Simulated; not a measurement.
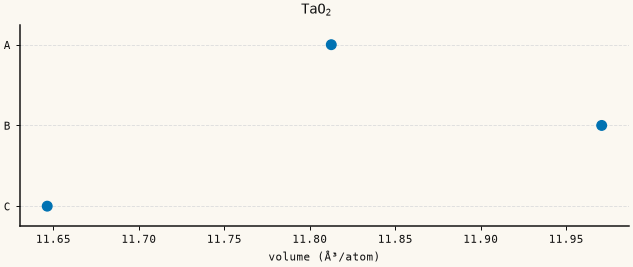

The picture above shows the volume by functional for TaO₂, space group P4_2/mnm (No. 136). The labels are replaced by letters. In alphabetical order the cases are: PBE; PBE+D3(BJ); PBEsol.

The cell holds 6 atoms.

Calculation: volume and cell lengths of one structure relaxed by several density functionals; plane waves with PAW datasets, Γ-centred k mesh. All runs: no spin polarisation.

- occupations: Gaussian
- smearing width: 0.1 eV

The space group named is that of the starting cell.

Question: Which letter stands for which functional?

Answer: A: PBE+D3(BJ) (11.8 Å³/atom); B: PBE (12.0 Å³/atom); C: PBEsol (11.6 Å³/atom).

Run times: 3 of the runs behind this (inputs of 6 atoms) took 1.7 to 2.3 min of wall time each, on one thread of Intel Xeon at 2.7 GHz. The hosts were shared, and the program was a development build.
